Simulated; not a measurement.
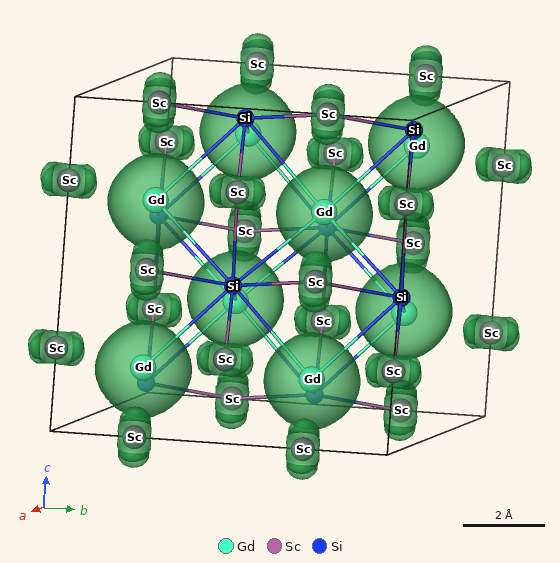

GdScSi. Isosurfaces of the spin density (up minus down) at +0.04 (green) and −0.04 e/Å³ (red), seen slightly off an axis. Sticks mark near contacts.

Space group I4/mmm; a structure from a database of computed crystals, not necessarily the ambient phase; spin-polarised.

Computed with DFT PBE, scalar-relativistic, plane waves, PAW.

The density is the valence pseudo-density of a PAW calculation; it isn't the true density close to the nuclei.

### Which atoms carry the moments, and with what signs?

The spin density sits on Gd: +7.2 μB (×8) in one cell of 24 atoms, with smaller moments on other sites: Sc (up to +0.13 μB) and Si (up to −0.05 μB): parallel moments (a ferromagnetic arrangement) in this solution. The cell of the calculation (24 atoms) carries 62.7 μB of net spin moment. Only one sign reaches the isovalue.

Run time: the PBE single point behind this (24 atoms in its input) needed 48 s of wall time on 8 threads of Arm Neoverse V2, with a peak memory of 5.1 GiB. The host was shared, and the program was a development build.
